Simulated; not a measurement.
TaSi$_{2}$: several calculations on one system

**1. Relaxation**

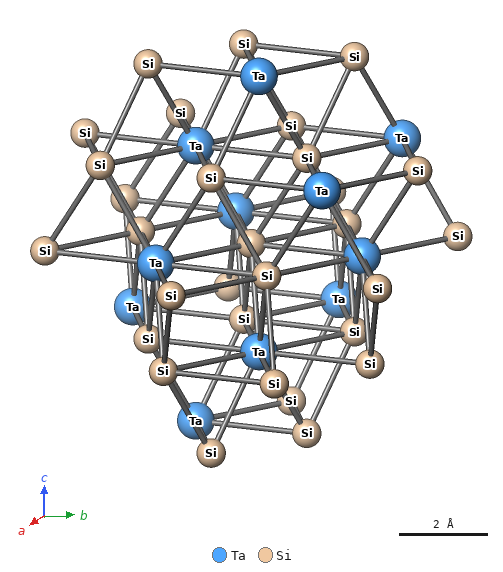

Starting structure of a crystal of TaSi$_{2}$ (set up in P6_222) (coarse preliminary run). The picture is a ball-and-stick view of the atoms within 5.0 Å of the atom that moves most (axes of the cell of the calculation), seen slightly off an axis.

These are results of DFT PBEsol, scalar-relativistic, plane waves, PAW, not measurements.

The input:
```yaml
crystal:
  lattice:
    - [4.7799993808, 0.0, 0.0]
    - [-2.3899996904, 4.1396008938, 0.0]
    - [0.0, 0.0, 6.564]
  atoms:
    - { symbol: Ta, position: [0.5, 0.0, 0.5] }
    - { symbol: Ta, position: [0.5, 0.5, 0.8333333333] }
    - { symbol: Ta, position: [0.0, 0.5, 0.1666666667] }
    - { symbol: Si, position: [0.16665, 0.3333, 0.5] }
    - { symbol: Si, position: [0.83335, 0.16665, 0.8333333333] }
    - { symbol: Si, position: [0.6667, 0.83335, 0.1666666667] }
    - { symbol: Si, position: [0.83335, 0.6667, 0.5] }
    - { symbol: Si, position: [0.16665, 0.83335, 0.8333333333] }
    - { symbol: Si, position: [0.3333, 0.16665, 0.1666666667] }
basis:
  ecutwfc: 420
kpoints:
  mp_grid: { grid: [6, 6, 4] }
hamiltonian:
  xc: pbesol
scf:
  occupations: { method: gaussian, width: 0.1 }
output:
  forces: true
  stress: true
  eigenvalues: true
relax:
  adjacent_minimum: "off"
  f_tol: 0.05
  max_steps: 80
  cell: { stress_tol: 0.5 }
```

Launched with:
```bash
dft run input.yaml --threads 2 --pin off --max-ram 5120MiB --backend cpu --events-out ev --progress --plain --runs-dir out
```

> Predict the outcome.

The energy falls by 15.6 meV per atom in 3 accepted moves (4 points after the start). The largest force component goes from 0.72 to 0.0015 eV/Å. The pressure goes from −1.24 to −0.08 GPa. The SCF was repeated once at an unchanged geometry on a basis and grid sized afresh for the cell, which shifted the energy by less than 0.05 meV per atom at most. The largest moves relative to the cell, 0.058 Å, are those of Si4, Si5, Si6, Si7, Si8 and Si9. Si8 goes along [−1 1 0]. Ta stays in place. The drawn cell changes as follows: a = b 4.780 → 4.758 Å (−0.5 %), c unchanged at 6.564 Å; the volume changes by −0.9 %. Among the contacts that change: Si4–Si7 2.759 → 2.631 Å, Ta1–Si4 2.760 → 2.805 Å, Ta1–Si4 (another image) 2.760 → 2.719 Å, Si4–Si5 2.587 → 2.553 Å. The space group stays P6_222 (No. 180).

History of the run:

```tsv
step	E − E(0), meV/atom	largest force component, eV/Å	pressure, GPa	volume, Å³/atom	note
0	0.00	0.7173	-1.24	14.432	
1	-13.93	0.1436	0.69	14.232	
2	-15.46	0.0036	-0.42	14.332	
3	-15.60	0.0015	-0.07	14.301	
4	-15.56	0.0015	-0.08	14.301	same geometry, new basis
```

After the run, drawn alike:

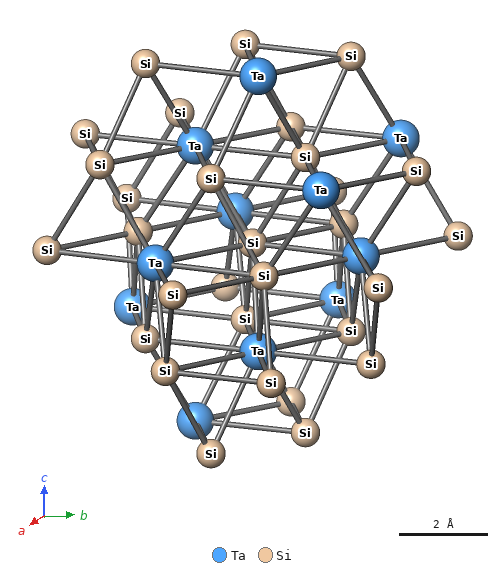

**2. Relaxation**

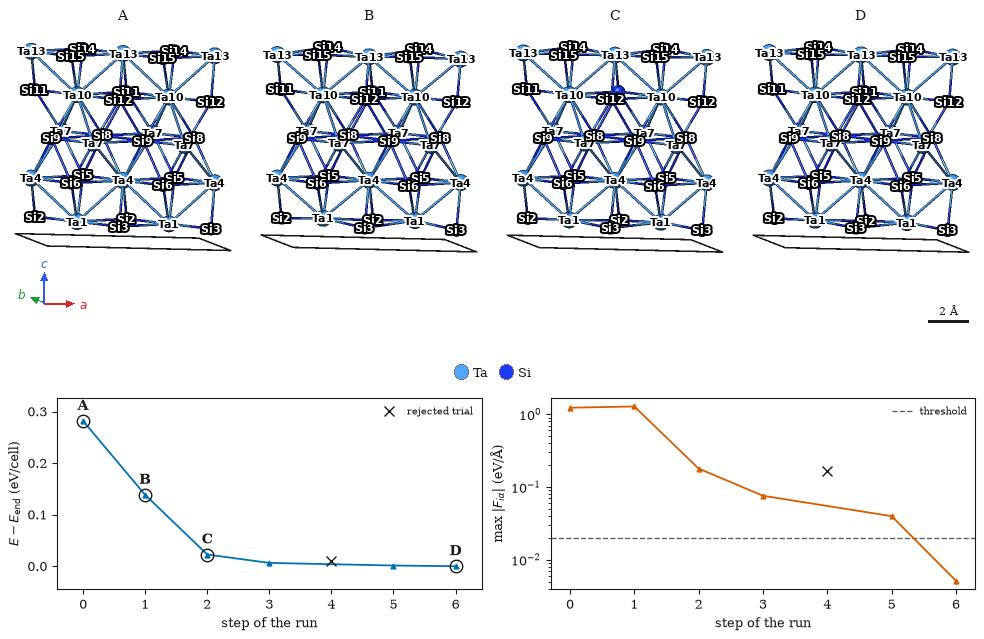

Frames of a relaxation of a slab of composition TaSi₂ (cut from the P6_222 phase), marked on the history of the run. The picture is a ball-and-stick view of the 2 × 1 repeat of the cell, outlined in the plane, without the vacuum, seen slightly off an axis.

Case: (0 0 1) slab, atoms relaxed. The slab is the (0 0 1) face of TaSi2.

Computed with DFT PBEsol, scalar-relativistic, plane waves, PAW.

Input file:
```yaml
crystal:
  lattice:
    - [4.76085954, 0.0, 0.0]
    - [-2.38042977, 4.1230253055, 0.0]
    - [0.0, 0.0, 23.7410454765]
  atoms:
    - { symbol: Ta, position: [0.5, 0.5, 0.3159085815] }
    - { symbol: Si, position: [0.1592675414, 0.8407324586, 0.3159085815] }
    - { symbol: Si, position: [0.8407324586, 0.1592675414, 0.3159085815] }
    - { symbol: Ta, position: [0.0, 0.5, 0.4079542908] }
    - { symbol: Si, position: [0.6814649172, 0.8407324586, 0.4079542908] }
    - { symbol: Si, position: [0.3185350828, 0.1592675414, 0.4079542908] }
    - { symbol: Ta, position: [0.5, 0.0, 0.5] }
    - { symbol: Si, position: [0.8407324586, 0.6814649172, 0.5] }
    - { symbol: Si, position: [0.1592675414, 0.3185350828, 0.5] }
    - { symbol: Ta, position: [0.5, 0.5, 0.5920457092] }
    - { symbol: Si, position: [0.1592675414, 0.8407324586, 0.5920457092] }
    - { symbol: Si, position: [0.8407324586, 0.1592675414, 0.5920457092] }
    - { symbol: Ta, position: [0.0, 0.5, 0.6840914185] }
    - { symbol: Si, position: [0.6814649172, 0.8407324586, 0.6840914185] }
    - { symbol: Si, position: [0.3185350828, 0.1592675414, 0.6840914185] }
basis:
  ecutwfc: 420
kpoints:
  mp_grid: { grid: [9, 9, 1] }
hamiltonian:
  xc: pbesol
scf:
  occupations: { method: gaussian, width: 0.1 }
output:
  forces: true
  eigenvalues: true
relax:
  adjacent_minimum: "off"
  f_tol: 0.02
  max_steps: 60
efield:
  axis: 3
  dipole_correction: true
  ramp_width: 0.04
```

Command:
```bash
dft run input.yaml --threads 2 --pin off --max-ram 5120MiB --backend cpu --events-out ev --progress --plain --runs-dir out
```

Describe the path.

The largest moves, 0.13 Å, are those of Si2, Si3, Si14 and Si15. Si3 goes at 48° to the normal (−c side). Largest moves by element: Si 0.13 Å, Ta 0.07 Å. The lattice vectors keep their values. Some distances before and after: Si14–Si15 2.627 → 2.819 Å, Si14–Si15 (another image) 2.812 → 2.708 Å, Ta13–Si14 2.810 → 2.718 Å, Si11–Si15 2.550 → 2.634 Å. Among the angles between lasting bonds that change: Ta1–Si2–Si6 105.4° → 100.1°, Ta1–Si2–Ta4 122.7° → 117.5°, Ta1–Si2–Ta1 122.2° → 118.4°. The energy falls by 0.282 eV per cell of the calculation in 5 accepted moves (6 points after the start). The largest force component goes from 1.2 to 0.0051 eV/Å. The line search rejected the trial step at point 4 of the run, counted from 0. The run took 17 min on 2 threads of Arm Neoverse N1, with other jobs on the host, peak memory 1.3 GiB. Energy changes below include the shifts from bases selected anew. From step 0 to 1: Ta atoms move most (0.17 Å), energy −0.143 eV per cell of the calculation. From step 1 to 2: Ta atoms move most (0.08 Å), energy −0.116 eV per cell of the calculation. From step 2 to 6: Si atoms move most (0.05 Å), energy −22.7 meV per cell of the calculation.

**3. A change**

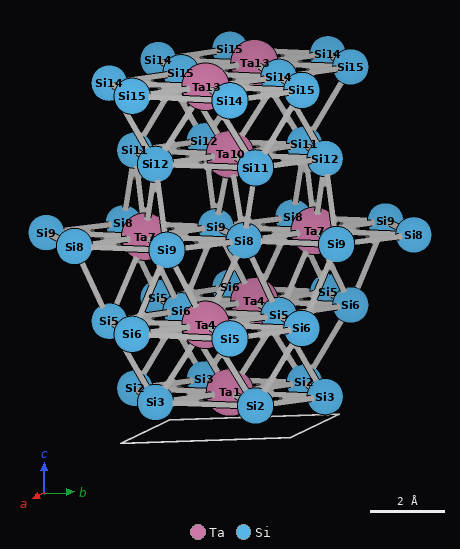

This is a (0 0 1) slab of TaSi2 as cut from the relaxed bulk. A ball-and-stick model of the cell of the calculation, outlined in the plane, without the vacuum, seen slightly off an axis.

Theory: DFT PBEsol, scalar-relativistic, plane waves, PAW. (plane-wave cutoff 420 eV; occupations gaussian; smearing width 0.1 eV; no spin polarisation) The k-mesh is chosen for each cell (9×9×6, 9×9×1).

The variant: The atoms of the slab are relaxed at the bulk's in-plane cell.

### What does the calculation give for the changed structure?

The surface energy (mean of the two faces) falls from 2.73 to 2.61 J/m². The top spacing, between the TaSi2 and TaSi2 planes, goes from 2.19 to 2.21 Å (+1.1 %), the bottom one (TaSi2 to TaSi2) from 2.19 to 2.21 Å (+1.1 %). The top plane rumples by 0.16 Å. The work function of the top face goes from 4.14 to 4.25 eV. The lattice vectors keep their values. The largest moves relative to the structure's centre, 0.13 Å, are those of Si2, Si3, Si14 and Si15. Si3 goes at 48° to the normal (−c side). By element the largest moves are Si 0.13 Å, Ta 0.07 Å. Near-neighbour distances before and after: Si–Si 2.627 → 2.609 to 2.819 Å, Si–Si 2.812 → 2.708 to 2.829 Å, Si–Ta 2.810 → 2.718 to 2.819 Å, Si–Si 2.550 → 2.567 to 2.634 Å.

Drawn alike, the variant:

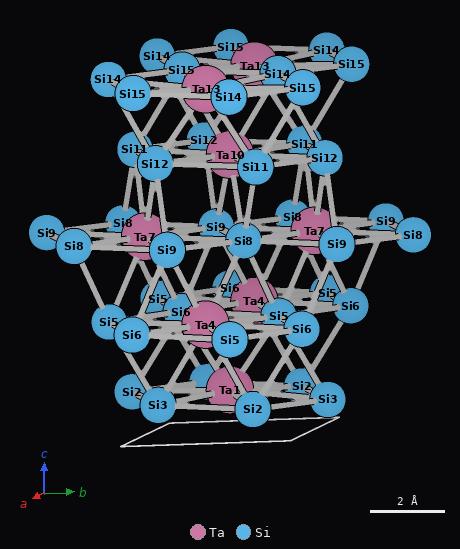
